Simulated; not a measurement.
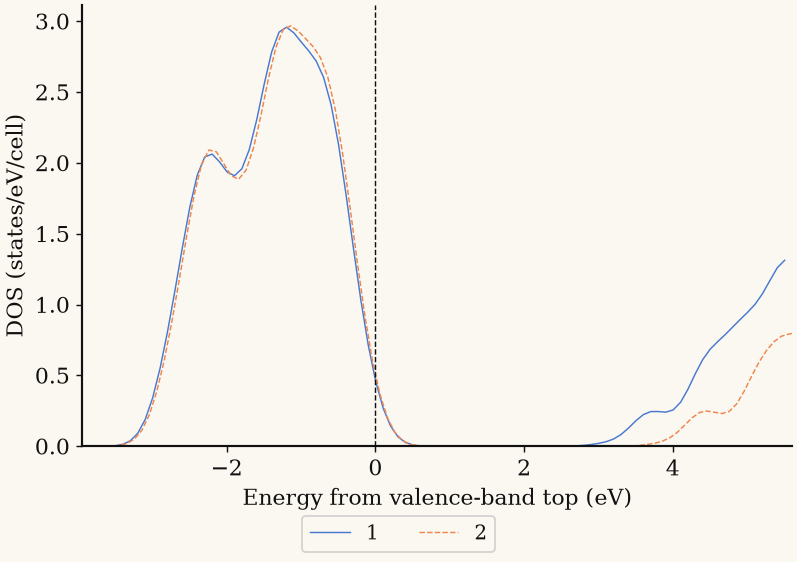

Total densities of states of antifluorite-type Li₂S, space group Fm-3m (No. 225), 3 atoms in the primitive cell (cubic a = 5.689 Å), by two methods on the same cell. The DOS curves are built from the levels of the k mesh with Gaussians 0.55 eV wide, which also blur the band edges; ripples of that width can come from the mesh. Each is counted from its own valence-band top.

Which curve is which? The methods: LDA, r2SCAN.

1 is LDA; 2 is r2SCAN. LDA gives a gap of 3.17 eV and r2SCAN gives a gap of 3.88 eV.

Settings. LDA: all-electron LAPW, no spin polarisation, no spin-orbit coupling, 8×8×8 k mesh, Fermi-Dirac smearing of 0.05 eV. r2SCAN: all-electron LAPW, no spin polarisation, no spin-orbit coupling, 8×8×8 k mesh, Fermi-Dirac smearing of 0.05 eV.

Gaps are the smallest over all k points computed. LDA, GGA and most meta-GGA functionals understate gaps.

Wall times with 3 atoms in the input: LDA band structure, 2.2 s; r2SCAN band structure, 2.6 s. They ran on 2 threads of Intel Xeon Platinum 8375C (Ice Lake). Each time covers all that its run computed. The hosts were shared with other jobs. The program was a development build.
